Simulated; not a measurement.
Structure data:

```
Ti Si
1.0
     6.20990    0.00000    0.00000
     0.00000    6.20990    0.00000
     0.00000    0.00000    6.20990
Ti Si
12 4
Direct
  0.75000 0.75000 0.75000
  0.00000 0.00000 0.50000
  0.25000 0.75000 0.75000
  0.75000 0.25000 0.25000
  0.00000 0.50000 0.00000
  0.25000 0.25000 0.25000
  0.25000 0.75000 0.25000
  0.50000 0.00000 0.00000
  0.75000 0.75000 0.25000
  0.25000 0.25000 0.75000
  0.50000 0.50000 0.50000
  0.75000 0.25000 0.75000
  0.00000 0.00000 0.00000
  0.00000 0.50000 0.50000
  0.50000 0.00000 0.50000
  0.50000 0.50000 0.00000
```

Before looking at a picture, describe the arrangement of atoms.

Formula: Ti3Si. Its lattice is face-centred cubic, its space group Fm-3m (No. 225). It adopts the structure known as D0₃ (BiF₃ or Fe₃Al type). It has 16 atoms to the cell (12 Ti, 4 Si). Si bonds to 14 Ti at 2.69 to 3.10 Å. Ti takes two kinds of site: 8c with four Ti and four Si in a cubic arrangement (2.69 Å to Ti, 2.69 Å to Si); 4b with eight Ti and six Si (2.69 Å to Ti, 3.10 Å to Si). Some metal-metal contacts may not be counted. The bonds build a three-dimensional framework.

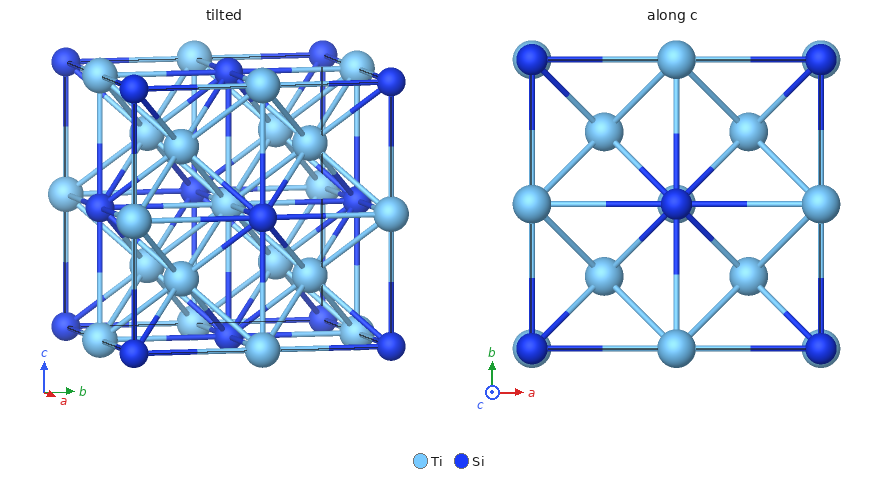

Structure drawing (ball-and-stick), viewed slightly off an axis and along the c axis. The parallelepiped is the conventional unit cell.

Starting structure: a measured structure from the Crystallography Open Database, with elements exchanged, so it need not be a known form of the compound. A relaxation with DFT PBEsol, scalar-relativistic, plane waves, PAW gave the geometry drawn.

Cost: the PBEsol cell relaxation behind this (4 atoms in its input) needed 57 s of wall time on one thread of Arm Neoverse N1, with a peak memory of 0.39 GiB. Launch command: `dft run input.yaml --threads 1 --pin off --max-ram 2560MiB --backend cpu --events-out ev --progress --plain --runs-dir out`. The host was shared with other jobs. The program was a development build.
